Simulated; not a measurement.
**HgTe: band-structure calculation (part 2 of 2)**

Continued. System: HgTe (P3₁21, 6 atoms in the cell). Method: DFT, PBE with spin-orbit coupling, plane waves, PAW; cutoff 420 eV, 6×6×4 k-mesh, Fermi–Dirac smearing of 0.02 eV. The structure derives from a Materials Project entry. The geometry comes from this level: r2scan-rvv10.

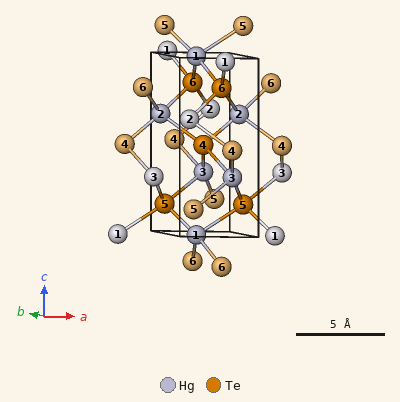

Fig. 1: The structure as given in the input (ball-and-stick view of the cell of the calculation, seen at an oblique angle; neighbours outside the cell are drawn fainter; atoms are numbered from 1 in the order of the input). An atom can appear more than once, as a periodic image.

### Output, continued
```
  k-point 2: bands = ["-104.7094", "-104.7094", "-104.7094", "-104.7094", "-104.7094", "-104.7094", "-66.7888", "-66.7888", "-66.7887", "-66.7887", "-66.7887", "-66.7887", "-48.5694", "-48.5694", "-48.5692", "-48.5692", "-48.5692", "-48.5692", "-48.4746", "-48.4746", "-48.4745", "-48.4745", "-48.4745", "-48.4745", "-27.6404", "-27.6404", "-27.6400", "-27.6400", "-27.6391", "-27.6391", "-27.5463", "-27.5463", "-27.5463", "-27.5463", "-27.5462", "-27.5462", "-26.1929", "-26.1929", "-26.1924", "-26.1924", "-26.1920", "-26.1920", "-26.1216", "-26.1216", "-26.1213", "-26.1213", "-26.1211", "-26.1211", "-26.0688", "-26.0688", "-26.0687", "-26.0687", "-26.0686", "-26.0686", "-1.9210", "-1.9210", "-1.9130", "-1.9130", "-0.8258", "-0.8258", "1.6419", "1.6419", "1.8917", "1.8917", "1.9029", "1.9029", "2.1064", "2.1064", "2.1295", "2.1295", "2.1674", "2.1674", "2.9798", "2.9798", "3.4683", "3.4683", "3.6175", "3.6175", "3.7226", "3.7226", "3.7265", "3.7265", "3.7981", "3.7981", "3.9687", "3.9687", "4.0183", "4.0183", "4.0318", "4.0318", "4.8996", "4.8996", "6.7040", "6.7040", "6.7247", "6.7247", "8.3510", "8.3510", "8.5262", "8.5262", "8.8124", "8.8124", "9.4801", "9.4801", "9.8830", "9.8830", "9.9698", "9.9698", "11.3830", "11.3830", "11.3941", "11.3941", "11.9497", "11.9497", "12.6817", "12.6817", "13.7258", "13.7258"]
  k-point 23: bands = ["-104.7094", "-104.7094", "-104.7094", "-104.7094", "-104.7094", "-104.7094", "-66.7887", "-66.7887", "-66.7887", "-66.7887", "-66.7887", "-66.7887", "-48.5694", "-48.5694", "-48.5694", "-48.5693", "-48.5692", "-48.5692", "-48.4747", "-48.4747", "-48.4746", "-48.4746", "-48.4746", "-48.4746", "-27.6401", "-27.6401", "-27.6398", "-27.6397", "-27.6394", "-27.6394", "-27.5463", "-27.5463", "-27.5461", "-27.5460", "-27.5459", "-27.5459", "-26.1930", "-26.1930", "-26.1921", "-26.1921", "-26.1919", "-26.1918", "-26.1213", "-26.1213", "-26.1213", "-26.1212", "-26.1208", "-26.1208", "-26.0688", "-26.0686", "-26.0686", "-26.0685", "-26.0683", "-26.0683", "-1.2801", "-1.2741", "-1.2686", "-1.2686", "-1.0528", "-1.0528", "1.6995", "1.6995", "2.0470", "2.0578", "2.0578", "2.0805", "2.1763", "2.1763", "2.2471", "2.2471", "2.2720", "2.3037", "3.1792", "3.1792", "3.6078", "3.6078", "3.6335", "3.6540", "3.7969", "3.7969", "3.8317", "3.8692", "3.8692", "3.8809", "4.0506", "4.0619", "4.0767", "4.0767", "4.1339", "4.1339", "4.9171", "4.9171", "5.2760", "5.2974", "5.2974", "5.3193", "6.9702", "7.0074", "7.1233", "7.1233", "7.4229", "7.4538", "7.4683", "7.4683", "7.8210", "7.8210", "8.9584", "8.9584", "11.6103", "11.6103", "12.0188", "12.0188", "12.1274", "12.2015", "13.6579", "13.6579", "13.7641", "13.8703"]
```

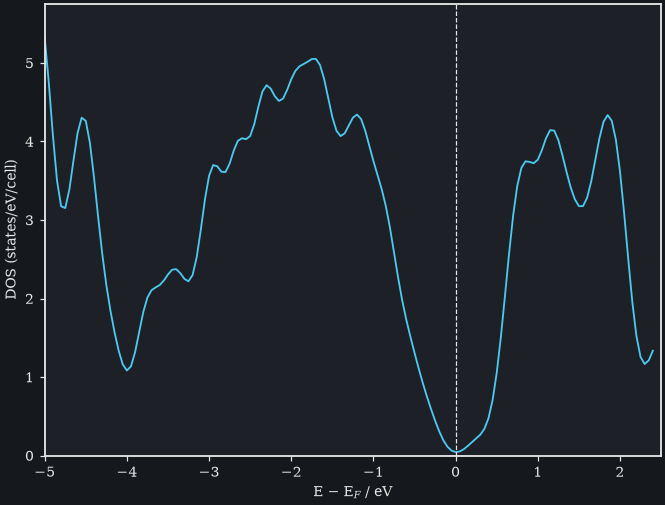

Fig. 2: Density of states (the curve is built from the levels of the k mesh with Gaussians 0.3 eV wide, which also blur the band edges), with energies from the Fermi level. The curves stop near 2.4 eV above the Fermi level, where the computed bands end. Small ripples come from the finite k-point mesh.

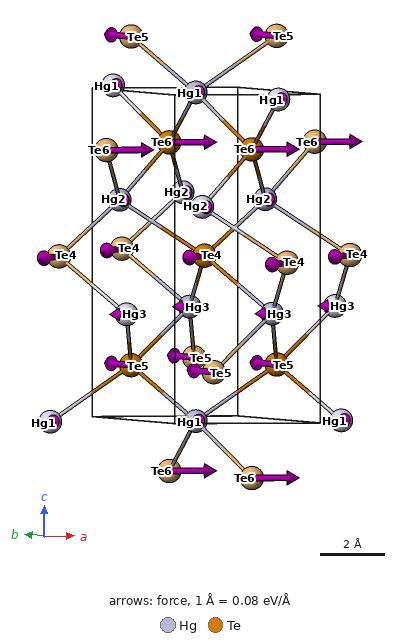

Fig. 3: Forces on the atoms as pink arrows (ball-and-stick view of the cell of the calculation, seen at an oblique angle; neighbours outside the cell are drawn fainter; atoms are numbered from 1 in the order of the input). The largest act on all 3 Te atoms (0.12 eV/Å); all 3 Hg atoms (0.04 eV/Å). The geometry is not a stationary point of this energy.

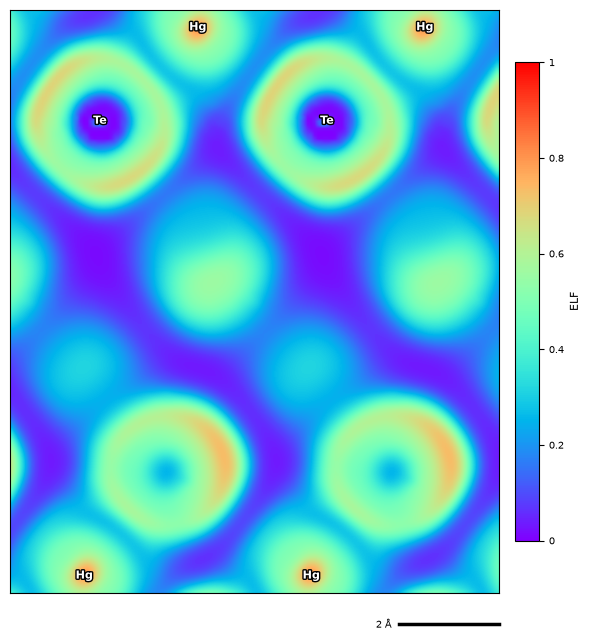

Fig. 4: Electron localisation function on the (011̄) plane of the conventional cell. The section cuts through Hg and Te sites. Hg–Te (2.72 Å): the ELF peaks at about 0.60 in the valence shell of Te, 1.2 Å from its nucleus, and drops to about 0.30 between the two atoms. The strong features right at Hg lie inside the PAW spheres (semicore, d or f shells) and say nothing about bonding. In a PAW calculation such maps are meaningful between the atoms, not at the nuclei.

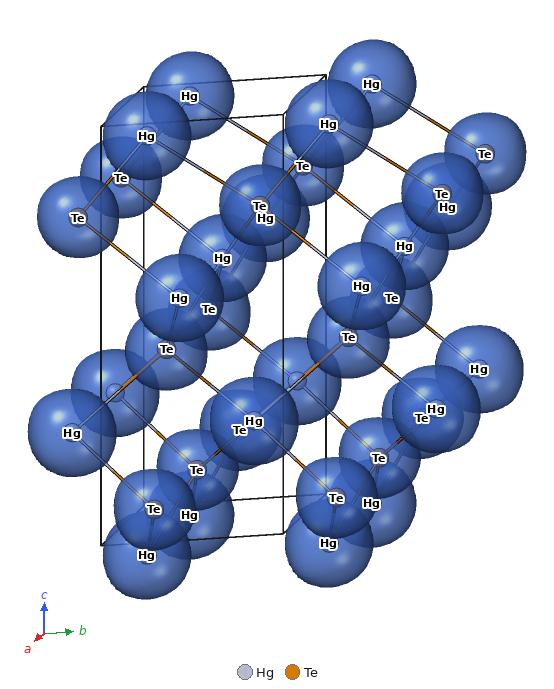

Fig. 5: Isosurface of the valence pseudo-density at 0.6 e/Å³ (blue), seen slightly off an axis. Sticks mark near contacts. The outline is the cell set on symmetry axes. At this value the density breaks into separate islands; it holds about 80 % of the electrons treated as valence (semicore included). It is pinched off along the Hg–Te (2.72 Å) contacts. On the grid the lowest density along these lines, outside the cores, is 0.45 e/Å³ (Hg–Te, 2.72 Å).

The run was set up as follows.

### The input
```yaml
crystal:
  lattice:
    - [4.5630416441, 0.0, 0.0]
    - [-2.281520822, 3.9517099823, 0.0]
    - [0.0, 0.0, 10.2914420059]
  atoms:
    - { symbol: Hg, position: [0.3320129137, 0.3320129137, 0.0] }
    - { symbol: Hg, position: [0.0, 0.6679870863, 0.6666666667] }
    - { symbol: Hg, position: [0.6679870863, 0.0, 0.3333333333] }
    - { symbol: Te, position: [0.470893644, 0.470893644, 0.5] }
    - { symbol: Te, position: [0.0, 0.529106356, 0.1666666667] }
    - { symbol: Te, position: [0.529106356, 0.0, 0.8333333333] }
kpoints:
  mp_grid: { grid: [6, 6, 4] }
  band_path:
    path:
      - [0.0, 0.0, 0.0]
      - [0.5, 0.0, 0.0]
      - [0.3333333333, 0.3333333333, 0.0]
      - [0.0, 0.0, 0.5]
      - [0.5, 0.0, 0.5]
      - [0.3333333333, 0.3333333333, 0.5]
      - [0.0, 0.0, 0.05]
    npoints: 1
hamiltonian:
  xc: pbe
scf:
  occupations: { method: fermi_dirac, width: 0.02 }
  n_extra_bands: 10
magnetization:
  noncollinear: true
  spin_orbit: true
output:
  forces: true
  stress: true
  eigenvalues: true
  write_density: true
  write_potential: true
  elf: true
  volumetric_format: npy
```

Run as:
```bash
dft run input.yaml --threads 4 --pin off --max-ram 5529MiB --backend cpu --events-out ev --progress --plain --runs-dir out
```

### Results in brief

- outcome: converged
- space group (tolerance 0.01 Å): P3₁21 (152)
- electrons treated: 108
- free energy: −62510.9090 eV
- Fermi energy: 10.224 eV
- band gap: 0.52 eV
- net moment of the cell: 0.00 μB
- integrated absolute moment: 0.00 μB
- pressure: 1.94 GPa
- largest force (length of the vector): 0.121 eV/Å
- hardware: 4 threads of Arm Neoverse V1, 24 GiB of memory available, shared host
- wall time: 77 s (CPU time 5 min)
- peak memory: 2.1 GiB
